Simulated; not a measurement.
# Two runs on InSe

System: InSe (P-6m2, 8 atoms in the cell).
Method of run 1: Kohn-Sham DFT of a periodic cell, PBEsol, built-in PAW, no spin polarisation.

The structure derives from a Materials Project entry. Text and figures count atoms from 1; the logs count them from 0 in places.

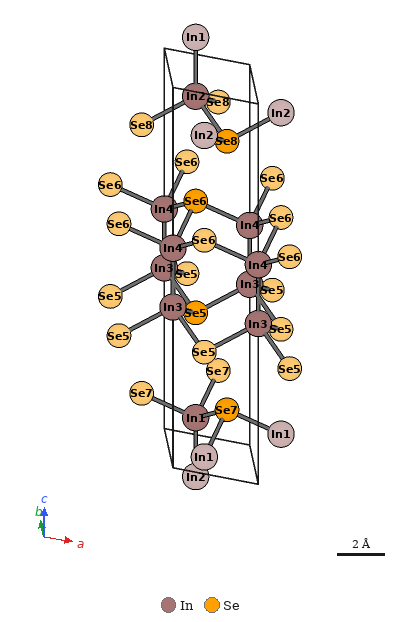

Figure 1. The structure (ball-and-stick view of the cell of the calculation, seen at an oblique angle; neighbours outside the cell are drawn fainter; atoms are numbered from 1 in the order of the input).

## Input file, run 1
```yaml
crystal:
  lattice:
    - [4.0473293151, 0.0, 0.0]
    - [-2.0236646576, 3.5050900044, 0.0]
    - [0.0, 0.0, 18.05206491]
  atoms:
    - { symbol: In, position: [0.3333333333, 0.6666666667, 0.07739049] }
    - { symbol: In, position: [0.3333333333, 0.6666666667, 0.92260951] }
    - { symbol: In, position: [0.0, 0.0, 0.42260632] }
    - { symbol: In, position: [0.0, 0.0, 0.57739368] }
    - { symbol: Se, position: [0.3333333333, 0.6666666667, 0.35298428] }
    - { symbol: Se, position: [0.3333333333, 0.6666666667, 0.64701572] }
    - { symbol: Se, position: [0.6666666667, 0.3333333333, 0.14699993] }
    - { symbol: Se, position: [0.6666666667, 0.3333333333, 0.85300007] }
hamiltonian:
  xc: pbesol
  pseudopotentials: { kind: paw }
kpoints:
  mp_grid: { grid: [8, 8, 2] }
scf:
  occupations: { method: fermi_dirac, width: 0.05 }
output:
  forces: true
  stress: true
  eigenvalues: true
  write_density: true
  write_potential: true
  elf: true
  volumetric_format: npy
```

Launched with:
```bash
dft run input.yaml --threads 4 --pin off --max-ram 11264MiB --backend cpu --events-out ev --progress --plain --runs-dir out
```

Hardware: 4 threads of Arm Neoverse V1, 112 GiB of memory available, shared host.

## Output, shortened to warnings, some set-up lines, iterations and results (run 1)
```
Basis set: ecut = 420 eV, 4981 PW (Γ), exchange–correlation on 60×60×250 points (8 copies of the dense FFT grid, shifted against one another)
Symmetry: 12 space group operations
k-points: 20 of 128 (time reversal used)
Initial density: superposition of atomic densities (neutral atoms: chi_scale 0, normalization atom), corrected by the library's trained network
[...]
SCF iter   1: F=—  HF=-43802.287495 eV  |F-HF|=—  |Δ(HF+E_count)|=         —  Δρ=4.15e-3  dr2=8.29e-2  ethr=1.77e-3  ⟨swp⟩=6.0  Hψ=5507  notcnv=0  defer=3
SCF iter   2: F=—  HF=-43802.267786 eV  |F-HF|=—  |Δ(HF+E_count)|=   1.97e-2  Δρ=1.45e-3  dr2=6.00e-3  ethr=7.14e-5  ⟨swp⟩=2.7  Hψ=2268  notcnv=0  defer=108
SCF iter   3: F=—  HF=-43802.267077 eV  |F-HF|=—  |Δ(HF+E_count)|=   7.08e-4  Δρ=6.28e-4  dr2=1.31e-3  ethr=5.17e-6  ⟨swp⟩=2.0  Hψ=2017  notcnv=0  defer=108
SCF iter   4: F=—  HF=-43802.267232 eV  |F-HF|=—  |Δ(HF+E_count)|=   1.54e-4  Δρ=1.81e-4  dr2=1.20e-4  ethr=1.13e-6  ⟨swp⟩=2.0  Hψ=1586  notcnv=0  defer=108
SCF iter   5: F=—  HF=-43802.267307 eV  |F-HF|=—  |Δ(HF+E_count)|=   7.49e-5  Δρ=4.47e-5  dr2=6.00e-6  ethr=1.03e-7  ⟨swp⟩=2.0  Hψ=1618  notcnv=0  defer=108
SCF iter   6: F=—  HF=-43802.267289 eV  |F-HF|=—  |Δ(HF+E_count)|=   1.73e-5  Δρ=9.25e-6  dr2=2.87e-7  ethr=5.18e-9  ⟨swp⟩=2.0  Hψ=1999  notcnv=0  defer=108
SCF iter   7: F=-43802.267290 eV  HF=-43802.267290 eV  |F-HF|=4.12e-8  |Δ(HF+E_count)|=   5.17e-7  Δρ=2.77e-6  dr2=2.34e-8  ethr=8.62e-11  ⟨swp⟩=13.8  Hψ=10324  notcnv=0
SCF 1 converged in 7 iterations: F = -43802.267290 eV  dr2 = 2.34e-8
SCF converged after 7 iterations
Free energy (F): -43802.267290 eV
Harris-Foulkes:  -43802.267290 eV  (|F-HF|=4.12e-8)
Internal energy: -43802.267255 eV  (E = F + TS)
E sigma→0 (E₀):  -43802.267273 eV
Entropy (-TS):   -0.000034 eV (-0.004 meV/atom)
Fermi energy:    6.149286 eV
--- Per-component energies (eV) ---
  E_band       = -1962.631587
  E_kinetic    = 1444.379889
  E_local      = -16979.739121  (includes V_loc(G=0)·N_el)
  E_nonlocal   = -896.908731
  E_hartree    = 7799.577441
  E_xc         = -1264.589067
  E_vxc        = -788.336966  (∫ρ·V_xc dr)
  E_paw        = -23808.285475  (= ΣΔE_a)
  E_vpaw       = -341.181061  (= ΣTr[D̂ρ^β])
  E_aug_tail   = -0.002316  (compensation charges beyond the density's cutoff)
  E_ewald      = -10101.677288
  E_core_change = 4.977412  (= ΣΔE_core)
  E_smearing   = -0.000034  (= −TS)
  E_closure    = -0.000000  (closes the sum)
  Σ components = -43802.267290   (vs F -43802.267290, Δ=0.00e0)
--- Forces (eV/Å), atoms counted from 1 ---
  atom   1  In    -0.00000000     0.00000000    -0.06090544
  atom   2  In    -0.00000000     0.00000000     0.06090544
  atom   3  In    -0.00000000     0.00000000     0.06055615
  atom   4  In    -0.00000000     0.00000000    -0.06055615
  atom   5  Se     0.00000000     0.00000000    -0.01249414
  atom   6  Se     0.00000000     0.00000000     0.01249414
  atom   7  Se     0.00000000    -0.00000000     0.01263710
  atom   8  Se     0.00000000    -0.00000000    -0.01263710
  max |Σ_I F_I| component: 2.31e-17 eV/Å
--- Stress (GPa, compression-positive) ---
       -0.914130       0.000000       0.000000
       -0.000000      -0.914130       0.000000
        0.000000       0.000000      -0.544649
  P = ⅓ Tr σ = -0.7910 GPa (-7.910 kbar)
```

For run 2 the input was changed thus:
```diff
-    - { symbol: In, position: [0.3333333333, 0.6666666667, 0.07739049] }
-    - { symbol: In, position: [0.3333333333, 0.6666666667, 0.92260951] }
-    - { symbol: In, position: [0.0, 0.0, 0.42260632] }
-    - { symbol: In, position: [0.0, 0.0, 0.57739368] }
-    - { symbol: Se, position: [0.3333333333, 0.6666666667, 0.35298428] }
-    - { symbol: Se, position: [0.3333333333, 0.6666666667, 0.64701572] }
-    - { symbol: Se, position: [0.6666666667, 0.3333333333, 0.14699993] }
-    - { symbol: Se, position: [0.6666666667, 0.3333333333, 0.85300007] }
+    - { symbol: In, position: [0.336305, 0.67639, 0.07757] }
+    - { symbol: In, position: [0.333084, 0.667372, 0.922388] }
+    - { symbol: In, position: [-0.00083, -0.001854, 0.422685] }
+    - { symbol: In, position: [0.008885, -0.002704, 0.576208] }
+    - { symbol: Se, position: [0.337614, 0.668152, 0.351527] }
+    - { symbol: Se, position: [0.333496, 0.663099, 0.648518] }
+    - { symbol: Se, position: [0.6707, 0.336408, 0.146779] }
+    - { symbol: Se, position: [0.664143, 0.329874, 0.853338] }
```

Predict how the results change.

With the same functional and potentials, run 2 lies 2.0 meV per atom higher. The pressure goes from −0.79 to −1.01 GPa. The largest force goes from 0.061 to 0.366 eV/Å. The SCF takes 9 iterations against 7. The irreducible k-points go from 20 to 68. On the same kind of shared host run 2 took about 4.3 times as long.

## Output, shortened to warnings, some set-up lines, iterations and results (run 2)
```
Basis set: ecut = 420 eV, 4981 PW (Γ), exchange–correlation on 60×60×250 points (8 copies of the dense FFT grid, shifted against one another)
Symmetry: 1 space group operations
k-points: 68 of 128 (time reversal used)
Initial density: superposition of atomic densities (neutral atoms: chi_scale 0, normalization atom), corrected by the library's trained network
[...]
SCF iter   1: F=—  HF=-43802.271018 eV  |F-HF|=—  |Δ(HF+E_count)|=         —  Δρ=4.13e-3  dr2=8.22e-2  ethr=1.77e-3  ⟨swp⟩=6.0  Hψ=18748  notcnv=0  defer=6
SCF iter   2: F=—  HF=-43802.251871 eV  |F-HF|=—  |Δ(HF+E_count)|=   1.91e-2  Δρ=1.43e-3  dr2=5.96e-3  ethr=7.09e-5  ⟨swp⟩=3.0  Hψ=9769  notcnv=0  defer=392
SCF iter   3: F=—  HF=-43802.251077 eV  |F-HF|=—  |Δ(HF+E_count)|=   7.94e-4  Δρ=6.51e-4  dr2=1.43e-3  ethr=5.14e-6  ⟨swp⟩=2.0  Hψ=6784  notcnv=0  defer=392
SCF iter   4: F=—  HF=-43802.251210 eV  |F-HF|=—  |Δ(HF+E_count)|=   1.33e-4  Δρ=1.85e-4  dr2=1.53e-4  ethr=1.23e-6  ⟨swp⟩=2.0  Hψ=5364  notcnv=0  defer=392
SCF iter   5: F=—  HF=-43802.251295 eV  |F-HF|=—  |Δ(HF+E_count)|=   8.58e-5  Δρ=8.71e-5  dr2=1.83e-4  ethr=1.32e-7  ⟨swp⟩=2.0  Hψ=5524  notcnv=0  defer=392
SCF iter   6: F=—  HF=-43802.251284 eV  |F-HF|=—  |Δ(HF+E_count)|=   1.18e-5  Δρ=3.92e-5  dr2=9.13e-6  ethr=1.32e-7  ⟨swp⟩=1.9  Hψ=4751  notcnv=0  defer=392
SCF iter   7: F=—  HF=-43802.251267 eV  |F-HF|=—  |Δ(HF+E_count)|=   1.63e-5  Δρ=1.09e-5  dr2=5.77e-7  ethr=7.87e-9  ⟨swp⟩=2.0  Hψ=5321  notcnv=0  defer=392
SCF iter   8: F=—  HF=-43802.251268 eV  |F-HF|=—  |Δ(HF+E_count)|=   5.34e-7  Δρ=4.19e-6  dr2=1.02e-7  ethr=8.62e-11  ⟨swp⟩=13.9  Hψ=36658  notcnv=0
SCF iter   9: F=-43802.251268 eV  HF=-43802.251268 eV  |F-HF|=2.03e-8  |Δ(HF+E_count)|=   8.46e-8  Δρ=1.33e-6  dr2=7.00e-9  ethr=8.62e-11  ⟨swp⟩=8.4  Hψ=27604  notcnv=0
SCF 1 converged in 9 iterations: F = -43802.251268 eV  dr2 = 7.00e-9
SCF converged after 9 iterations
Free energy (F): -43802.251268 eV
Harris-Foulkes:  -43802.251268 eV  (|F-HF|=2.03e-8)
Internal energy: -43802.251239 eV  (E = F + TS)
E sigma→0 (E₀):  -43802.251254 eV
Entropy (-TS):   -0.000029 eV (-0.004 meV/atom)
Fermi energy:    6.140347 eV
--- Per-component energies (eV) ---
  E_band       = -1962.106131
  E_kinetic    = 1443.820911
  E_local      = -16936.660448  (includes V_loc(G=0)·N_el)
  E_nonlocal   = -896.870335
  E_hartree    = 7778.434424
  E_xc         = -1264.355761
  E_vxc        = -788.027745  (∫ρ·V_xc dr)
  E_paw        = -23808.298207  (= ΣΔE_a)
  E_vpaw       = -341.236786  (= ΣTr[D̂ρ^β])
  E_aug_tail   = -0.002317  (compensation charges beyond the density's cutoff)
  E_ewald      = -10123.296919
  E_core_change = 4.977412  (= ΣΔE_core)
  E_smearing   = -0.000029  (= −TS)
  E_closure    = -0.000000  (closes the sum)
  Σ components = -43802.251268   (vs F -43802.251268, Δ=0.00e0)
--- Forces (eV/Å), atoms counted from 1 ---
  atom   1  In     0.08147573    -0.12368294    -0.14547934
  atom   2  In    -0.00010325    -0.07216894     0.15575730
  atom   3  In     0.06097632     0.05080303    -0.21330265
  atom   4  In    -0.14177343    -0.00347163     0.33688855
  atom   5  Se    -0.05705060    -0.05642413     0.15916971
  atom   6  Se     0.13771208     0.00927851    -0.28270710
  atom   7  Se    -0.08432104     0.11019468     0.06504452
  atom   8  Se     0.00308419     0.08547151    -0.07536552
  max |Σ_I F_I| component: 5.47e-6 eV/Å
--- Stress (GPa, compression-positive) ---
       -1.230967       0.004647       0.075534
        0.004647      -1.072926       0.059024
        0.075534       0.059024      -0.716670
  P = ⅓ Tr σ = -1.0069 GPa (-10.069 kbar)
```

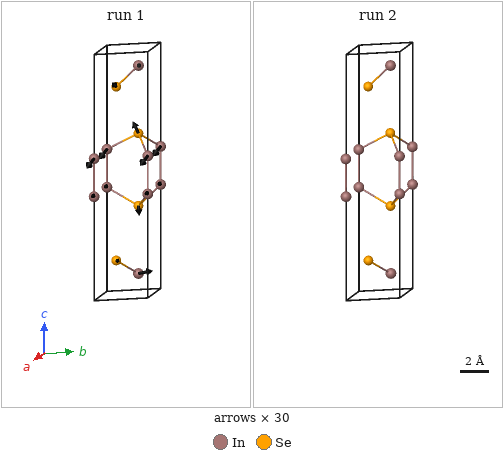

Figure 2. The two input geometries at one scale (ball-and-stick view of the cell of the calculation, seen slightly off an axis). The black arrows on the first give the shifts of the atoms relative to the cell, with their mean removed, magnified 30 times. The atom that moves furthest is an In atom (0.040 Å). Largest moves by element: In 0.040 Å, Se 0.033 Å. (The mean shift of all atoms is removed.) The cell stays as it was. Among the contacts that change: In–Se 2.653 → 2.703 Å, In–Se 2.653 → 2.629 Å, In–In 2.794 → 2.772 Å.

## The two runs side by side

```tsv
quantity	run 1	run 2
outcome	converged	converged
free energy per atom (eV)	−5475.2834	−5475.2814
gap on the mesh (eV)	0.64	0.66
pressure (GPa)	−0.79	−1.01
largest force (eV/Å)	0.061	0.366
SCF iterations	7	9
irreducible k-points	20	68
plane waves at Γ	4981	4981
wall time (shared host)	13 s	54 s
```
